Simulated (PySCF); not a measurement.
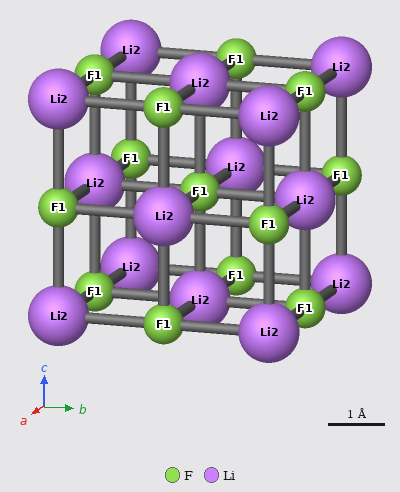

**Figure 1.** The structure as given in the input (ball-and-stick view of the cell 4 times as large as that of the calculation, set on its symmetry axes, seen slightly off an axis; atoms are numbered from 1 in the order of the input). An atom can appear more than once, as a periodic image.

# Charges calculation of LiF

The run: charges calculation of LiF (Fm-3m, 2 atoms in the cell). Method and program: Kohn-Sham DFT of a periodic cell in Gaussian orbitals, B3LYP, pob-tzvp-rev2 (all-electron), no spin polarisation (PySCF 2.14.0).

The structure derives from an entry of the Crystallography Open Database.

## Input file
```python
import json
import numpy as np
from pyscf.pbc import gto, scf, dft, df

cell = gto.Cell()
cell.basis = 'pob-tzvp-rev2'
cell.fromfile('LiF.xyz')
cell.exp_to_discard = 0.1
cell.precision = 1e-08
cell.max_memory = 5040  # MB
cell.verbose = 4
cell.build()

res = {}
kpts = cell.make_kpts([3, 3, 3])
mf = dft.KRKS(cell, kpts, xc='b3lyp', exxdiv='ewald')
mf = mf.density_fit()
mf.with_df._cderi = 'cderi.h5'  # three-centre integrals saved by an earlier run on this cell, basis and mesh
mf.conv_tol = 1e-07
mf.max_cycle = 60

mf.kernel()
res.update(converged=bool(mf.converged), e_tot=mf.e_tot, nelec=cell.nelectron, nao=cell.nao, mesh=list(map(int, cell.mesh)), a=cell.lattice_vectors().tolist(), coords=cell.atom_coords().tolist(),
           mo_energy=[np.real(x).tolist() for x in mf.mo_energy], mo_occ=[np.real(x).tolist() for x in mf.mo_occ])
res.update(kpts=cell.get_scaled_kpts(kpts).tolist())
res['parts'] = {k: float(np.real(v)) for k, v in mf.scf_summary.items() if np.isscalar(v)}
json.dump(res, open('results.json', 'w'))
if not mf.converged:
    raise SystemExit('SCF not converged')

print('levels (eV)')
for i, kp in enumerate(res['kpts'][:40]):
    print('k %7.4f %7.4f %7.4f  ' % tuple(kp), ' '.join('%.3f' % (x * 27.211386) for x in res['mo_energy'][i][:11]))

# Mulliken populations
dm, s = np.asarray(mf.make_rdm1()), np.asarray(mf.get_ovlp())
sites = cell.aoslice_by_atom()[:, 2:]
tot = np.einsum('kij,kji->i', dm, s).real / len(kpts)
res['mulliken'] = [cell.atom_charge(i) - tot[a0:a1].sum() for i, (a0, a1) in enumerate(sites)]
print('Mulliken charges', np.round(res['mulliken'], 5))
res['meta_lowdin'] = mf.mulliken_meta()[1].tolist()
res['done'] = True
json.dump(res, open('results.json', 'w'))
```

## File LiF.xyz
```
2
Lattice="0.0000000000 2.0140000000 2.0140000000 2.0140000000 0.0000000000 2.0140000000 2.0140000000 2.0140000000 0.0000000000" Properties=species:S:1:pos:R:3 pbc="T T T"
F      2.0140000000      2.0140000000      2.0140000000
Li     0.0000000000      0.0000000000      0.0000000000
```

Run as:
```bash
OMP_NUM_THREADS=4 python -u run.py > log
```

## What the program printed
```
Discarded 0 diffused primitive functions, 0 contracted functions

******** <class 'pyscf.pbc.dft.krks.KRKS'> ********
method = KRKS
initial guess = minao
damping factor = 0
level_shift factor = 0
DIIS = <class 'pyscf.scf.diis.CDIIS'>
diis_start_cycle = 1
diis_space = 8
diis_damp = 0
SCF conv_tol = 1e-07
SCF conv_tol_grad = None
SCF max_cycles = 60
direct_scf = True
direct_scf_tol = 1e-13

******** PBC SCF flags ********
N kpts = 27
Exchange divergence treatment (exxdiv) = ewald
    madelung (= occupied orbital energy shift) = 0.20077826256474895
    Total energy shift due to Ewald probe charge = -1/2 * Nelec*madelung = -1.20466957539
DF object = <pyscf.pbc.df.df.GDF object>
XC functionals = b3lyp
small_rho_cutoff = 0
radial grids:
    Treutler-Ahlrichs [JCP 102, 346 (1995); DOI:10.1063/1.469408] (M4) radial grids

becke partition: Becke, JCP 88, 2547 (1988); DOI:10.1063/1.454033
pruning grids: <function nwchem_prune>
grids dens level: 3
symmetrized grids: False
atomic radii adjust function: <function treutler_atomic_radii_adjust>
Set gradient conv threshold to 0.000316228

******** <class 'pyscf.pbc.df.rsdf_builder._RSNucBuilder'> ********
mesh = [11 11 11] (1331 PWs)
ke_cutoff = 17.034252776003687
omega = 0.5190285061850268
exclude_d_aux = False
exclude_dd_block = True
j2c_eig_always = False
has_long_range = True
tot grids = 26824
cell vol = 110.256701  sum(weights) = 110.466088
nelec by numeric integration = 12.002466244510707
init E= -108.39461659823
  HOMO = -0.0451132468264  LUMO = 0.339057815963  gap/eV = 10.45383
nelec by numeric integration = 12.001108135675715
cycle= 1 E= -107.568808747668  delta_E= 0.826  |g|= 0.915  |ddm|= 11.2
  HOMO = 0.00401197919682  LUMO = 0.403210821364  gap/eV = 10.86275
nelec by numeric integration = 12.001320523065548
cycle= 2 E= -107.566618299281  delta_E= 0.00219  |g|= 1.09  |ddm|= 1.02
  HOMO = -0.0316622933218  LUMO = 0.396441270513  gap/eV = 11.64929
nelec by numeric integration = 12.001176951698852
cycle= 3 E= -107.572517686397  delta_E= -0.0059  |g|= 0.119  |ddm|= 0.497
  HOMO = -0.0291825919831  LUMO = 0.397254852657  gap/eV = 11.60395
nelec by numeric integration = 12.001186859086541
cycle= 4 E= -107.57257590191  delta_E= -5.82e-05  |g|= 0.0024  |ddm|= 0.0439
  HOMO = -0.0291941976293  LUMO = 0.397273386264  gap/eV = 11.60477
nelec by numeric integration = 12.00118659733615
cycle= 5 E= -107.572575924862  delta_E= -2.3e-08  |g|= 0.000335  |ddm|= 0.00162
  HOMO = -0.0291833722977  LUMO = 0.397282430984  gap/eV = 11.60473
nelec by numeric integration = 12.001186599558725
cycle= 6 E= -107.57257592552  delta_E= -6.58e-10  |g|= 4.32e-06  |ddm|= 0.000281
  HOMO = -0.0291830948013  LUMO = 0.397282609656  gap/eV = 11.60472
```

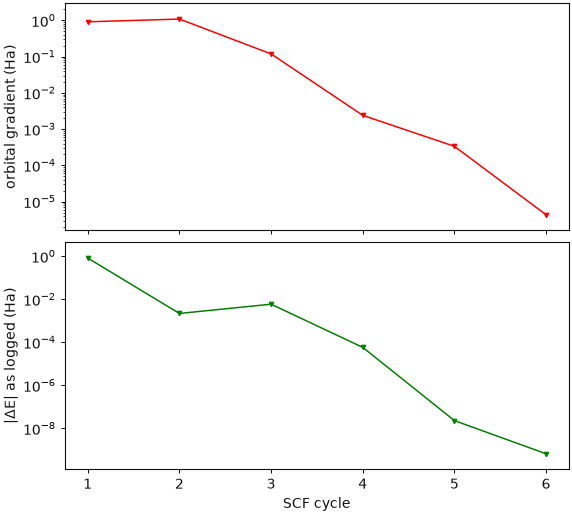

**Figure 2.** Convergence of the self-consistent field: orbital gradient and size of the energy change against the SCF cycle. The residual falls almost steadily, with no more than small rises.

```
nelec by numeric integration = 12.001186599462041
Extra cycle  E= -107.57257592552  delta_E= -9.95e-14  |g|= 4.34e-06  |ddm|= 6.02e-06
converged SCF energy = -107.57257592552
levels (eV)
k  0.0000  0.0000  0.0000   -660.900 -43.972 -21.840 -0.794 -0.794 -0.794 10.811 27.483 27.483 27.483 47.542
k -0.0000 -0.0000  0.3333   -660.900 -43.930 -21.488 -2.843 -0.979 -0.979 12.758 20.071 22.403 22.403 37.530
k -0.0000 -0.0000  0.6667   -660.900 -43.930 -21.488 -2.843 -0.979 -0.979 12.758 20.071 22.403 22.403 37.530
k  0.0000  0.3333  0.0000   -660.900 -43.930 -21.488 -2.843 -0.979 -0.979 12.758 20.071 22.403 22.403 37.530
k  0.0000  0.3333  0.3333   -660.901 -43.918 -21.313 -3.025 -1.561 -1.561 14.900 21.081 23.137 23.138 37.700
k  0.0000  0.3333  0.6667   -660.899 -43.904 -21.177 -2.962 -2.647 -1.379 16.325 17.295 21.047 22.263 37.476
k  0.0000  0.6667  0.0000   -660.900 -43.930 -21.488 -2.843 -0.979 -0.979 12.758 20.071 22.403 22.403 37.530
k  0.0000  0.6667  0.3333   -660.899 -43.904 -21.177 -2.962 -2.647 -1.379 16.325 17.295 21.047 22.263 37.476
k  0.0000  0.6667  0.6667   -660.901 -43.918 -21.313 -3.025 -1.561 -1.561 14.900 21.081 23.137 23.138 37.700
k  0.3333  0.0000  0.0000   -660.900 -43.930 -21.488 -2.843 -0.979 -0.979 12.758 20.071 22.403 22.403 37.530
k  0.3333  0.0000  0.3333   -660.901 -43.918 -21.313 -3.025 -1.561 -1.561 14.900 21.081 23.137 23.138 37.700
k  0.3333  0.0000  0.6667   -660.899 -43.904 -21.177 -2.962 -2.647 -1.379 16.325 17.295 21.047 22.263 37.476
k  0.3333  0.3333  0.0000   -660.901 -43.918 -21.313 -3.025 -1.561 -1.561 14.900 21.081 23.137 23.138 37.700
k  0.3333  0.3333  0.3333   -660.900 -43.930 -21.488 -2.843 -0.979 -0.979 12.758 20.071 22.403 22.403 37.530
k  0.3333  0.3333  0.6667   -660.899 -43.904 -21.177 -2.962 -2.647 -1.379 16.325 17.295 21.047 22.263 37.476
k  0.3333  0.6667  0.0000   -660.899 -43.904 -21.177 -2.962 -2.647 -1.379 16.325 17.295 21.047 22.263 37.476
k  0.3333  0.6667  0.3333   -660.899 -43.904 -21.177 -2.962 -2.647 -1.379 16.325 17.295 21.047 22.263 37.476
k  0.3333  0.6667  0.6667   -660.899 -43.904 -21.177 -2.962 -2.647 -1.379 16.325 17.295 21.047 22.263 37.476
k  0.6667  0.0000  0.0000   -660.900 -43.930 -21.488 -2.843 -0.979 -0.979 12.758 20.071 22.403 22.403 37.530
k  0.6667  0.0000  0.3333   -660.899 -43.904 -21.177 -2.962 -2.647 -1.379 16.325 17.295 21.047 22.263 37.476
k  0.6667  0.0000  0.6667   -660.901 -43.918 -21.313 -3.025 -1.561 -1.561 14.900 21.081 23.137 23.138 37.700
k  0.6667  0.3333  0.0000   -660.899 -43.904 -21.177 -2.962 -2.647 -1.379 16.325 17.295 21.047 22.263 37.476
k  0.6667  0.3333  0.3333   -660.899 -43.904 -21.177 -2.962 -2.647 -1.379 16.325 17.295 21.047 22.263 37.476
k  0.6667  0.3333  0.6667   -660.899 -43.904 -21.177 -2.962 -2.647 -1.379 16.325 17.295 21.047 22.263 37.476
k  0.6667  0.6667  0.0000   -660.901 -43.918 -21.313 -3.025 -1.561 -1.561 14.900 21.081 23.137 23.138 37.700
k  0.6667  0.6667  0.3333   -660.899 -43.904 -21.177 -2.962 -2.647 -1.379 16.325 17.295 21.047 22.263 37.476
k  0.6667  0.6667  0.6667   -660.900 -43.930 -21.488 -2.843 -0.979 -0.979 12.758 20.071 22.403 22.403 37.530
Mulliken charges [-0.90567  0.90567]
 ** Mulliken pop on meta-lowdin orthogonal AOs **
 ** Mulliken pop  **
pop of  0 F 1s            1.99996
pop of  0 F 2s            1.86063
pop of  0 F 3s            0.00045
pop of  0 F 4s            0.00012
pop of  0 F 2px           1.92110
pop of  0 F 2py           1.92110
pop of  0 F 2pz           1.92110
pop of  0 F 3px           0.00992
pop of  0 F 3py           0.00992
pop of  0 F 3pz           0.00992
pop of  0 F 4px           0.00013
pop of  0 F 4py           0.00013
pop of  0 F 4pz           0.00013
pop of  0 F 3dxy          0.00006
pop of  0 F 3dyz          0.00006
pop of  0 F 3dz^2         0.00008
pop of  0 F 3dxz          0.00006
pop of  0 F 3dx2-y2       0.00008
pop of  1 Li 1s           1.99933
pop of  1 Li 2s           0.33168
pop of  1 Li 3s           0.00040
pop of  1 Li 4s           0.00004
pop of  1 Li 2px          0.00454
pop of  1 Li 2py          0.00454
pop of  1 Li 2pz          0.00454
 ** Mulliken atomic charges  **
charge of    0F =     -0.65494
charge of    1Li =      0.65494
```

## Results in brief

- outcome: converged
- space group (tolerance 0.01 Å): Fm-3m (225)
- electrons in bands: 12
- free energy: −2927.1989 eV
- total energy: −2927.1989 eV
- Fermi energy: −0.794 eV
- gap on the k-point mesh: 11.60 eV
- hardware: 4 threads of AMD EPYC (Zen 3), 16 GiB of memory available, shared host
- wall time: 38 s (CPU time 2.8 min)
- peak memory: 1.3 GiB

## Notes

The mesh needn't hold the band edges, so the true gap of this method can differ. The k-point mesh may be coarse for a cell of this size, so the results may not be converged.
